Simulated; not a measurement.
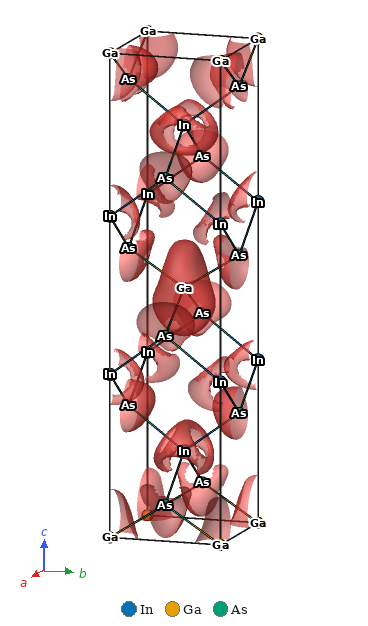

The picture shows: In$_{2}$GaAs$_{3}$. Where the extra electron sits when 0.25 electron is added to the 6-atom cell of the calculation (uniform compensating background, atoms fixed); the change of density for each carrier, counted positive where the carrier is: red surfaces at +0.01, none at −0.01 1/Å³, in the conventional cell seen slightly off an axis (the regions close to the nuclei are left out). Cores are masked to 0.9 Å (In), 0.8 Å (Ga) and 0.8 Å (As).

Space group I-4m2. No gap opens at this level; semilocal functionals can close small gaps. The cell comes from a database of computed structures, not from a measurement.

Computed with DFT PBE, scalar-relativistic, plane waves, PAW.

In a PAW calculation such maps are meaningful between the atoms, not at the nuclei.

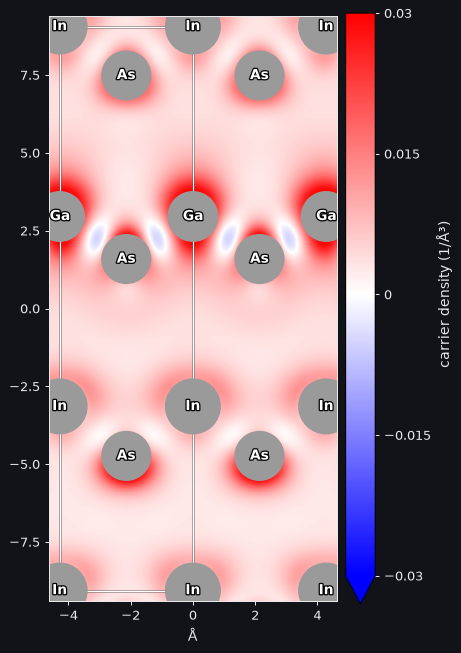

Also shown: a map on the (010) plane of the conventional cell, with grey discs over the atomic cores.

Describe the change of density.

Answer. Summed over atomic cells sized by the Bader volumes, the added electron divides as As about 55 %, In about 30 % and Ga about 15 %; these cells fill 30 % (In), 10 % (Ga) and 60 % (As) of the volume, so no element is strongly preferred.
Over the whole cell, outside the cores, it is densest at the edge of the masked cores of Ga and As.
The counter-flow of charge adds up to under 0.1 e for each carrier.
These are shares of the net change, screening included; the states that take the carrier can be more concentrated.

Run times: 34 s (electron) and 37 s (base cell), on 2 threads of Intel(R) Xeon(R) 6975P-C (Granite Rapids) (shared host).
